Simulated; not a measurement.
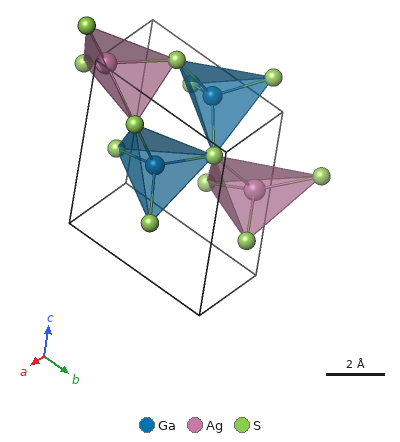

*The starting structure (polyhedral view of the cell of the calculation, seen slightly off an axis; polyhedra are completed across the faces of the cell).*

Run report: GaAgS2, geometry relaxation (part 1 of 2)

System: GaAgS2 (Cc, 8 atoms in the cell).
Method: DFT PBE, scalar-relativistic, plane waves, PAW, no spin polarisation.

The structure derives from a Materials Project entry.

### Input file
```yaml
crystal:
  lattice:
    - [4.0051616454, -3.9414248989, 0.1093482618]
    - [4.0051616454, 3.9414248989, 0.1093482618]
    - [-3.8518073297, 0.0, 4.3813752052]
  atoms:
    - { symbol: Ga, position: [0.3987598977, 0.6354221609, 0.9907123503] }
    - { symbol: Ga, position: [0.6354221609, 0.3987598977, 0.4907123503] }
    - { symbol: Ag, position: [0.9094506198, 0.0422320371, 0.9820182614] }
    - { symbol: Ag, position: [0.0422320371, 0.9094506198, 0.4820182614] }
    - { symbol: S, position: [0.4634204248, 0.7345041739, 0.6974657268] }
    - { symbol: S, position: [0.3447891949, 0.0154214911, 0.3048046716] }
    - { symbol: S, position: [0.7345041739, 0.4634204248, 0.1974657268] }
    - { symbol: S, position: [0.0154214911, 0.3447891949, 0.8048046716] }
basis:
  ecutwfc: 420
  ecutrho_ratio: 4
kpoints:
  mp_grid: { grid: [6, 6, 6] }
hamiltonian:
  xc: pbe
scf:
  occupations: { method: gaussian, width: 0.05 }
output:
  forces: true
  stress: true
  eigenvalues: true
relax:
  f_tol: 0.01
  max_steps: 40
  cell: { stress_tol: 0.1, fix: [volume] }
```

Run as:
```bash
dft run input.yaml --threads 4 --pin off --max-ram 10240MiB --backend cpu --events-out ev --progress --plain --runs-dir out
```

### Output
```
Engine: dft, x86_64-unknown-linux-gnu
Pseudopotentials: kind: paw
Pseudopotential: Ga, paw, valence charge 13, recommended cutoff 420 eV (normal), Ga.paw
Pseudopotential: Ag, paw, valence charge 19, recommended cutoff 420 eV (normal), Ag.paw
Pseudopotential: S, paw, valence charge 6, recommended cutoff 420 eV (normal), S.paw
Functional definition: PBE
  parameter kappa = 0.804
  parameter beta = 0.06672455060314922
  exchange = pbe_x(kappa = kappa, mu = beta*pi^2/3)
  correlation = pbe_c(beta = beta)
Crystal: 8 atoms, lattice volume = 141.649 Å³
Basis set: ecut = 420 eV, 2765 PW (Γ), exchange–correlation on 80×80×80 points (8 copies of the dense FFT grid, shifted against one another)
Bands: 53, of which v1, the nominal top of the filled ones, is band 44 counted from 1 (43 counted from 0)
Symmetry: 2 space group operations
Space group: Cc (ITA 9), of the structure as read, at distance tolerance 5.2e-5 Å
k-points: 68 of 216 (time reversal used)
Non-local potential: Ga, projectors of the file, l = 0: 2, l = 1: 2, l = 2: 3, l = 3: 1
Non-local potential: Ag, projectors of the file, l = 0: 3, l = 1: 2, l = 2: 2, l = 3: 1
Non-local potential: S, projectors of the file, l = 0: 2, l = 1: 2, l = 2: 2
PAW form: soft (Blöchl's): semilocal exchange-correlation on the pseudo side does not see the compensation charge
PAW one-centre angular grid: Ga, 590 points (default); XC on 64 Gauss nodes
PAW one-centre angular grid: Ag, 590 points (default); XC on 64 Gauss nodes
PAW one-centre angular grid: S, 110 points (default); XC on 64 Gauss nodes
Initial density: superposition of atomic densities (neutral atoms: chi_scale 0, normalization atom), corrected by the library's trained network
Initial wavefunctions: pseudopotential atomic-orbital guess
Functional: x = pbe(κ = 0.804, μ = 0.2195149727645171), c = pbe(β = 0.06672455060314922)
SCF iter   1: F=—  HF=-26357.920329 eV  |F-HF|=—  |Δ(HF+E_count)|=         —  Δρ=1.65e-3  dr2=2.02e-3  ethr=1.77e-3  ⟨swp⟩=6.4  Hψ=13637  notcnv=0  defer=11
preconditioner: auto → Resta (q_TF=auto, 2.520 Å⁻¹)  ε∞=5.5  [insulator: Δε(μ)=1.852 eV  Ē_g=12.536 eV  σ=0.050 eV  W_gap=1.00  n_scr=34 (ndim 8)  ℏωp=26.5 eV  f_vac=0.003  D(μ)=0.00/eV (n_scr^D=0)  ε∞_Penn≈5.5]
SCF iter   2: F=—  HF=-26357.919473 eV  |F-HF|=—  |Δ(HF+E_count)|=   8.56e-4  Δρ=8.63e-4  dr2=6.25e-4  ethr=2.29e-6  ⟨swp⟩=2.7  Hψ=6892  notcnv=0  defer=34
SCF iter   3: F=—  HF=-26357.919897 eV  |F-HF|=—  |Δ(HF+E_count)|=   4.24e-4  Δρ=3.12e-4  dr2=1.16e-4  ethr=7.10e-7  ⟨swp⟩=2.0  Hψ=4871  notcnv=0  defer=34
SCF iter   4: F=—  HF=-26357.919894 eV  |F-HF|=—  |Δ(HF+E_count)|=   3.71e-6  Δρ=7.48e-5  dr2=7.52e-6  ethr=1.31e-7  ⟨swp⟩=2.3  Hψ=6229  notcnv=0  defer=34
SCF iter   5: F=—  HF=-26357.919938 eV  |F-HF|=—  |Δ(HF+E_count)|=   4.41e-5  Δρ=3.11e-5  dr2=1.26e-6  ethr=8.55e-9  ⟨swp⟩=2.0  Hψ=4812  notcnv=0  defer=34
SCF iter   6: F=-26357.919939 eV  HF=-26357.919939 eV  |F-HF|=3.07e-8  |Δ(HF+E_count)|=   9.80e-7  Δρ=6.46e-6  dr2=7.06e-8  ethr=1.14e-10  ⟨swp⟩=7.7  Hψ=16749  notcnv=0
SCF 1 converged in 6 iterations: F = -26357.919939 eV  dr2 = 7.06e-8
  greatest PAW one-centre occupation: 1.000 electrons in one spin orbital (limit 2), on the Ag atom at site 3 (counted from 0), in its partial waves of l = 0
relax step   1: F+E_penalty+E_count = -26357.91993872 eV  Δ(F+E_penalty+E_count) = +0.000e0 eV  max|allowed force component| = 2.845e-1 eV/Å  Δτ_max = 0.0000 Å  P = +17.359 GPa  Ω = 141.649 Å³  fix = [volume]  reactions: volume +17.359 GPa  (6 SCF iters, dr2 threshold 1.00e-7 eV, accepted)
Basis set: ecut = 420 eV, 2767 PW (Γ), exchange–correlation on 80×80×80 points (8 copies of the dense FFT grid, shifted against one another)
Initial density: handed on by an earlier stage of this run
Initial wavefunctions: those handed on with the density
iter 1 solved again at ethr=2.00e-6 eV; its pass at ethr=3.10e-3 eV (dr2=1.76e-3 eV) is discarded
SCF iter   1: F=—  HF=-26357.949068 eV  |F-HF|=—  |Δ(HF+E_count)|=         —  Δρ=1.52e-3  dr2=1.75e-3  ethr=2.00e-6  ⟨swp⟩=2.1  Hψ=17845  notcnv=0
preconditioner: auto → Resta (q_TF=auto, 2.520 Å⁻¹)  ε∞=5.5  [insulator: Δε(μ)=1.807 eV  Ē_g=12.485 eV  σ=0.050 eV  W_gap=1.00  n_scr=34 (ndim 8)  ℏωp=26.5 eV  f_vac=0.003  D(μ)=0.00/eV (n_scr^D=0)  ε∞_Penn≈5.5]
SCF iter   2: F=—  HF=-26357.948909 eV  |F-HF|=—  |Δ(HF+E_count)|=   1.59e-4  Δρ=8.59e-4  dr2=5.83e-4  ethr=1.99e-6  ⟨swp⟩=1.0  Hψ=3604  notcnv=0
SCF iter   3: F=—  HF=-26357.948907 eV  |F-HF|=—  |Δ(HF+E_count)|=   1.99e-6  Δρ=1.00e-4  dr2=1.24e-5  ethr=6.62e-7  ⟨swp⟩=2.2  Hψ=5795  notcnv=0
SCF iter   4: F=—  HF=-26357.948910 eV  |F-HF|=—  |Δ(HF+E_count)|=   2.64e-6  Δρ=6.06e-5  dr2=3.76e-6  ethr=1.41e-8  ⟨swp⟩=2.0  Hψ=6052  notcnv=0
SCF iter   5: F=-26357.948909 eV  HF=-26357.948908 eV  |F-HF|=3.46e-7  |Δ(HF+E_count)|=   1.12e-6  Δρ=2.03e-5  dr2=4.91e-7  ethr=9.09e-10  ⟨swp⟩=3.2  Hψ=15379  notcnv=0
SCF 2 converged in 5 iterations: F = -26357.948909 eV  dr2 = 4.91e-7
relax step   2: F+E_penalty+E_count = -26357.94890883 eV  Δ(F+E_penalty+E_count) = -2.897e-2 eV  max|allowed force component| = 1.063e-1 eV/Å  Δτ_max = 0.0258 Å  P = +16.458 GPa  Ω = 141.649 Å³  fix = [volume]  reactions: volume +16.458 GPa  (5 SCF iters, dr2 threshold 8.00e-7 eV, accepted)
Basis set: ecut = 420 eV, 2793 PW (Γ), exchange–correlation on 80×80×80 points (8 copies of the dense FFT grid, shifted against one another)
iter 1 solved again at ethr=1.38e-5 eV; its pass at ethr=3.10e-3 eV (dr2=1.21e-2 eV) is discarded
SCF iter   1: F=—  HF=-26357.979869 eV  |F-HF|=—  |Δ(HF+E_count)|=         —  Δρ=4.12e-3  dr2=1.24e-2  ethr=1.38e-5  ⟨swp⟩=2.4  Hψ=20088  notcnv=0
preconditioner: auto → Resta (q_TF=auto, 2.520 Å⁻¹)  ε∞=5.6  [insulator: Δε(μ)=1.762 eV  Ē_g=12.367 eV  σ=0.050 eV  W_gap=1.00  n_scr=38 (ndim 8)  ℏωp=26.5 eV  f_vac=0.003  D(μ)=0.00/eV (n_scr^D=0)  ε∞_Penn≈5.6]
SCF iter   2: F=—  HF=-26357.978662 eV  |F-HF|=—  |Δ(HF+E_count)|=   1.21e-3  Δρ=2.32e-3  dr2=4.16e-3  ethr=1.38e-5  ⟨swp⟩=1.0  Hψ=3604  notcnv=0
SCF iter   3: F=—  HF=-26357.978565 eV  |F-HF|=—  |Δ(HF+E_count)|=   9.69e-5  Δρ=3.13e-4  dr2=1.06e-4  ethr=4.73e-6  ⟨swp⟩=2.0  Hψ=5372  notcnv=0
SCF iter   4: F=—  HF=-26357.978555 eV  |F-HF|=—  |Δ(HF+E_count)|=   1.05e-5  Δρ=1.73e-4  dr2=3.12e-5  ethr=1.21e-7  ⟨swp⟩=2.0  Hψ=6260  notcnv=0
SCF iter   5: F=—  HF=-26357.978538 eV  |F-HF|=—  |Δ(HF+E_count)|=   1.65e-5  Δρ=5.39e-5  dr2=4.76e-6  ethr=3.55e-8  ⟨swp⟩=3.0  Hψ=6220  notcnv=0
SCF iter   6: F=-26357.978539 eV  HF=-26357.978539 eV  |F-HF|=3.49e-7  |Δ(HF+E_count)|=   4.92e-7  Δρ=2.37e-5  dr2=6.41e-7  ethr=9.09e-10  ⟨swp⟩=7.7  Hψ=19290  notcnv=0
SCF 3 converged in 6 iterations: F = -26357.978539 eV  dr2 = 6.41e-7
relax step   3: F+E_penalty+E_count = -26357.97853887 eV  Δ(F+E_penalty+E_count) = -2.963e-2 eV  max|allowed force component| = 1.301e-1 eV/Å  Δτ_max = 0.0659 Å  P = +14.419 GPa  Ω = 141.649 Å³  energy of the carried Pulay correction = +6.321e-16 eV  fix = [volume]  reactions: volume +14.419 GPa  (6 SCF iters, dr2 threshold 8.00e-7 eV, accepted)
Basis set: ecut = 420 eV, 2797 PW (Γ), exchange–correlation on 80×80×80 points (8 copies of the dense FFT grid, shifted against one another)
iter 1 solved again at ethr=1.03e-6 eV; its pass at ethr=3.10e-3 eV (dr2=9.05e-4 eV) is discarded
SCF iter   1: F=—  HF=-26357.983901 eV  |F-HF|=—  |Δ(HF+E_count)|=         —  Δρ=1.25e-3  dr2=9.24e-4  ethr=1.03e-6  ⟨swp⟩=2.8  Hψ=20700  notcnv=0
preconditioner: auto → Resta (q_TF=auto, 2.520 Å⁻¹)  ε∞=5.6  [insulator: Δε(μ)=1.793 eV  Ē_g=12.358 eV  σ=0.050 eV  W_gap=1.00  n_scr=38 (ndim 8)  ℏωp=26.5 eV  f_vac=0.002  D(μ)=0.00/eV (n_scr^D=0)  ε∞_Penn≈5.6]
SCF iter   2: F=—  HF=-26357.983761 eV  |F-HF|=—  |Δ(HF+E_count)|=   1.40e-4  Δρ=6.67e-4  dr2=2.87e-4  ethr=1.03e-6  ⟨swp⟩=1.0  Hψ=3604  notcnv=0
SCF iter   3: F=—  HF=-26357.983728 eV  |F-HF|=—  |Δ(HF+E_count)|=   3.29e-5  Δρ=9.58e-5  dr2=1.31e-5  ethr=3.26e-7  ⟨swp⟩=2.0  Hψ=6058  notcnv=0
SCF iter   4: F=—  HF=-26357.983728 eV  |F-HF|=—  |Δ(HF+E_count)|=   1.80e-7  Δρ=3.75e-5  dr2=1.96e-6  ethr=1.48e-8  ⟨swp⟩=2.0  Hψ=6092  notcnv=0
SCF iter   5: F=-26357.983728 eV  HF=-26357.983728 eV  |F-HF|=3.87e-7  |Δ(HF+E_count)|=   2.48e-7  Δρ=1.65e-5  dr2=3.30e-7  ethr=9.09e-10  ⟨swp⟩=7.1  Hψ=19149  notcnv=0
SCF 4 converged in 5 iterations: F = -26357.983728 eV  dr2 = 3.30e-7
relax step   4: F+E_penalty+E_count = -26357.98372768 eV  Δ(F+E_penalty+E_count) = -5.189e-3 eV  max|allowed force component| = 6.136e-2 eV/Å  Δτ_max = 0.0109 Å  P = +14.384 GPa  Ω = 141.649 Å³  energy of the carried Pulay correction = +1.939e-15 eV  fix = [volume]  reactions: volume +14.384 GPa  (5 SCF iters, dr2 threshold 8.00e-7 eV, accepted)
Basis set: ecut = 420 eV, 2803 PW (Γ), exchange–correlation on 80×80×80 points (8 copies of the dense FFT grid, shifted against one another)
iter 1 solved again at ethr=3.63e-6 eV; its pass at ethr=3.10e-3 eV (dr2=3.20e-3 eV) is discarded
SCF iter   1: F=—  HF=-26357.986920 eV  |F-HF|=—  |Δ(HF+E_count)|=         —  Δρ=2.58e-3  dr2=3.27e-3  ethr=3.63e-6  ⟨swp⟩=2.4  Hψ=19666  notcnv=0
preconditioner: auto → Resta (q_TF=auto, 2.520 Å⁻¹)  ε∞=5.6  [insulator: Δε(μ)=1.755 eV  Ē_g=12.350 eV  σ=0.050 eV  W_gap=1.00  n_scr=38 (ndim 8)  ℏωp=26.5 eV  f_vac=0.002  D(μ)=0.00/eV (n_scr^D=0)  ε∞_Penn≈5.6]
SCF iter   2: F=—  HF=-26357.986310 eV  |F-HF|=—  |Δ(HF+E_count)|=   6.10e-4  Δρ=1.30e-3  dr2=8.15e-4  ethr=3.63e-6  ⟨swp⟩=2.6  Hψ=5137  notcnv=0
SCF iter   3: F=—  HF=-26357.986293 eV  |F-HF|=—  |Δ(HF+E_count)|=   1.77e-5  Δρ=1.55e-4  dr2=3.39e-5  ethr=9.26e-7  ⟨swp⟩=2.2  Hψ=5994  notcnv=0
SCF iter   4: F=—  HF=-26357.986290 eV  |F-HF|=—  |Δ(HF+E_count)|=   2.22e-6  Δρ=8.75e-5  dr2=9.21e-6  ethr=3.85e-8  ⟨swp⟩=2.0  Hψ=6465  notcnv=0
SCF iter   5: F=—  HF=-26357.986288 eV  |F-HF|=—  |Δ(HF+E_count)|=   2.09e-6  Δρ=2.00e-5  dr2=5.96e-7  ethr=1.05e-8  ⟨swp⟩=2.0  Hψ=6516  notcnv=0
SCF iter   6: F=-26357.986288 eV  HF=-26357.986288 eV  |F-HF|=1.93e-7  |Δ(HF+E_count)|=   7.37e-8  Δρ=1.06e-5  dr2=1.21e-7  ethr=2.67e-10  ⟨swp⟩=7.3  Hψ=18501  notcnv=0
SCF 5 converged in 6 iterations: F = -26357.986288 eV  dr2 = 1.21e-7
relax step   5: F+E_penalty+E_count = -26357.98628828 eV  Δ(F+E_penalty+E_count) = -2.561e-3 eV  max|allowed force component| = 5.987e-2 eV/Å  Δτ_max = 0.0276 Å  P = +14.274 GPa  Ω = 141.649 Å³  energy of the carried Pulay correction = +1.437e-17 eV  fix = [volume]  reactions: volume +14.274 GPa  (6 SCF iters, dr2 threshold 2.35e-7 eV, accepted)
iter 1 solved again at ethr=5.80e-7 eV; its pass at ethr=3.10e-3 eV (dr2=5.10e-4 eV) is discarded
SCF iter   1: F=—  HF=-26357.987274 eV  |F-HF|=—  |Δ(HF+E_count)|=         —  Δρ=9.27e-4  dr2=4.79e-4  ethr=5.80e-7  ⟨swp⟩=3.0  Hψ=19093  notcnv=0
preconditioner: auto → Resta (q_TF=auto, 2.520 Å⁻¹)  ε∞=5.6  [insulator: Δε(μ)=1.757 eV  Ē_g=12.349 eV  σ=0.050 eV  W_gap=1.00  n_scr=34 (ndim 8)  ℏωp=26.5 eV  f_vac=0.002  D(μ)=0.00/eV (n_scr^D=0)  ε∞_Penn≈5.6]
SCF iter   2: F=—  HF=-26357.987234 eV  |F-HF|=—  |Δ(HF+E_count)|=   4.05e-5  Δρ=5.05e-4  dr2=1.50e-4  ethr=5.45e-7  ⟨swp⟩=1.0  Hψ=3604  notcnv=0
SCF iter   3: F=—  HF=-26357.987240 eV  |F-HF|=—  |Δ(HF+E_count)|=   6.04e-6  Δρ=6.44e-5  dr2=4.44e-6  ethr=1.70e-7  ⟨swp⟩=2.0  Hψ=6042  notcnv=0
SCF iter   4: F=—  HF=-26357.987239 eV  |F-HF|=—  |Δ(HF+E_count)|=   4.34e-7  Δρ=2.67e-5  dr2=7.97e-7  ethr=5.05e-9  ⟨swp⟩=2.0  Hψ=6486  notcnv=0
SCF iter   5: F=-26357.987239 eV  HF=-26357.987239 eV  |F-HF|=1.57e-7  |Δ(HF+E_count)|=   6.24e-9  Δρ=9.41e-6  dr2=1.18e-7  ethr=2.55e-10  ⟨swp⟩=8.0  Hψ=19228  notcnv=0
SCF 6 converged in 5 iterations: F = -26357.987239 eV  dr2 = 1.18e-7
relax step   6: F+E_penalty+E_count = -26357.98723926 eV  Δ(F+E_penalty+E_count) = -9.510e-4 eV  max|allowed force component| = 3.025e-2 eV/Å  Δτ_max = 0.0137 Å  P = +14.278 GPa  Ω = 141.649 Å³  fix = [volume]  reactions: volume +14.278 GPa  (5 SCF iters, dr2 threshold 2.24e-7 eV, accepted)
Basis set: ecut = 420 eV, 2807 PW (Γ), exchange–correlation on 80×80×80 points (8 copies of the dense FFT grid, shifted against one another)
iter 1 solved again at ethr=1.61e-7 eV; its pass at ethr=3.10e-3 eV (dr2=1.42e-4 eV) is discarded
SCF iter   1: F=—  HF=-26357.987659 eV  |F-HF|=—  |Δ(HF+E_count)|=         —  Δρ=4.84e-4  dr2=1.43e-4  ethr=1.61e-7  ⟨swp⟩=3.0  Hψ=18778  notcnv=0
preconditioner: auto → Resta (q_TF=auto, 2.520 Å⁻¹)  ε∞=5.6  [insulator: Δε(μ)=1.753 eV  Ē_g=12.347 eV  σ=0.050 eV  W_gap=1.00  n_scr=34 (ndim 8)  ℏωp=26.5 eV  f_vac=0.002  D(μ)=0.00/eV (n_scr^D=0)  ε∞_Penn≈5.6]
SCF iter   2: F=—  HF=-26357.987645 eV  |F-HF|=—  |Δ(HF+E_count)|=   1.39e-5  Δρ=2.65e-4  dr2=4.63e-5  ethr=1.61e-7  ⟨swp⟩=1.0  Hψ=3604  notcnv=0
SCF iter   3: F=—  HF=-26357.987645 eV  |F-HF|=—  |Δ(HF+E_count)|=   2.24e-7  Δρ=4.25e-5  dr2=2.00e-6  ethr=5.26e-8  ⟨swp⟩=2.0  Hψ=6052  notcnv=0
SCF iter   4: F=—  HF=-26357.987645 eV  |F-HF|=—  |Δ(HF+E_count)|=   1.92e-7  Δρ=1.48e-5  dr2=2.85e-7  ethr=2.28e-9  ⟨swp⟩=2.0  Hψ=6376  notcnv=0
SCF iter   5: F=-26357.987645 eV  HF=-26357.987645 eV  |F-HF|=5.37e-8  |Δ(HF+E_count)|=   3.12e-8  Δρ=5.90e-6  dr2=5.03e-8  ethr=6.50e-11  ⟨swp⟩=8.0  Hψ=19199  notcnv=0
SCF 7 converged in 5 iterations: F = -26357.987645 eV  dr2 = 5.03e-8
relax step   7: F+E_penalty+E_count = -26357.98764457 eV  Δ(F+E_penalty+E_count) = -4.053e-4 eV  max|allowed force component| = 9.642e-3 eV/Å  Δτ_max = 0.0106 Å  P = +14.257 GPa  Ω = 141.649 Å³  fix = [volume]  reactions: volume +14.257 GPa  (5 SCF iters, dr2 threshold 5.72e-8 eV, accepted)
Initial wavefunctions: pseudopotential atomic-orbital guess (no wavefunctions were taken with the density)
iter 1 solved again at ethr=2.43e-7 eV; its pass at ethr=3.10e-3 eV (dr2=2.14e-4 eV) is discarded
SCF iter   1: F=—  HF=-26357.985656 eV  |F-HF|=—  |Δ(HF+E_count)|=         —  Δρ=4.13e-4  dr2=7.10e-6  ethr=2.43e-7  ⟨swp⟩=3.0  Hψ=21892  notcnv=0
preconditioner: auto → Resta (q_TF=auto, 2.520 Å⁻¹)  ε∞=5.6  [insulator: Δε(μ)=1.754 eV  Ē_g=12.348 eV  σ=0.050 eV  W_gap=1.00  n_scr=34 (ndim 8)  ℏωp=26.5 eV  f_vac=0.002  D(μ)=0.00/eV (n_scr^D=0)  ε∞_Penn≈5.6]
SCF iter   2: F=—  HF=-26357.987215 eV  |F-HF|=—  |Δ(HF+E_count)|=   1.56e-3  Δρ=2.09e-4  dr2=1.84e-6  ethr=8.07e-9  ⟨swp⟩=2.3  Hψ=5249  notcnv=0
SCF iter   3: F=—  HF=-26357.987751 eV  |F-HF|=—  |Δ(HF+E_count)|=   5.36e-4  Δρ=8.55e-6  dr2=5.92e-8  ethr=2.09e-9  ⟨swp⟩=2.4  Hψ=5902  notcnv=0
SCF iter   4: F=—  HF=-26357.987751 eV  |F-HF|=—  |Δ(HF+E_count)|=   1.85e-7  Δρ=1.78e-6  dr2=2.52e-9  ethr=6.73e-11  ⟨swp⟩=2.0  Hψ=6460  notcnv=0
SCF iter   5: F=—  HF=-26357.987751 eV  |F-HF|=—  |Δ(HF+E_count)|=   7.46e-9  Δρ=6.34e-7  dr2=4.94e-10  ethr=1.00e-12  ⟨swp⟩=4.5  Hψ=13268  notcnv=0
SCF iter   6: F=-26357.987751 eV  HF=-26357.987751 eV  |F-HF|=5.82e-11  |Δ(HF+E_count)|=  4.00e-10  Δρ=2.27e-7  dr2=1.07e-10  ethr=1.00e-12  ⟨swp⟩=4.0  Hψ=12078  notcnv=0
SCF 8 converged in 6 iterations: F = -26357.987751 eV  dr2 = 1.07e-10
relax step   8: F+E_penalty+E_count = -26357.98775091 eV  Δ(F+E_penalty+E_count) = -1.063e-4 eV  max|allowed force component| = 9.743e-3 eV/Å  Δτ_max = 0.0000 Å  P = +14.256 GPa  Ω = 141.649 Å³  fix = [volume]  reactions: volume +14.256 GPa  stress off target by 3.26e-2 GPa on what of the cell is left free  SCF on the basis re-selected at this cell (its energy is not comparable with the rows above)  (6 SCF iters)
```

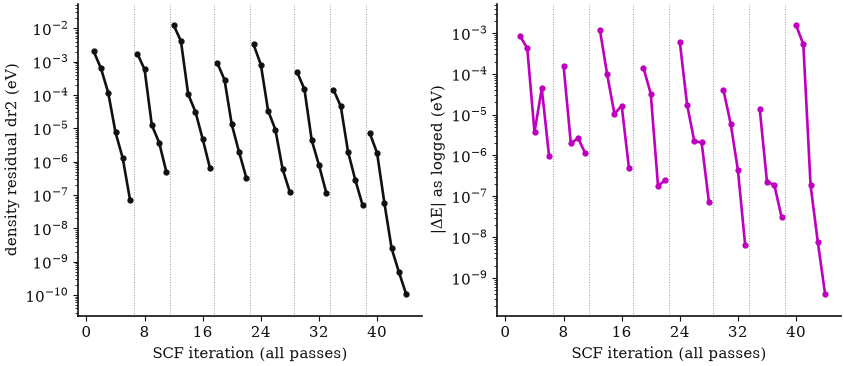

*Convergence of the self-consistent field: density residual dr2 and size of the energy change against the SCF iteration. The dotted lines part the SCF passes of the relaxation: geometry steps, rejected trials and re-solves on a re-selected basis.*

The 8 passes take 5 to 6 iterations each, 44 in all.

Time and hardware: the PBE fixed-volume relaxation behind this (8 atoms in its input) took 44 s on 4 threads of AMD EPYC 9R45 (Zen 5), with a peak memory of 0.79 GiB. The host was shared with other jobs. The program was a development build.
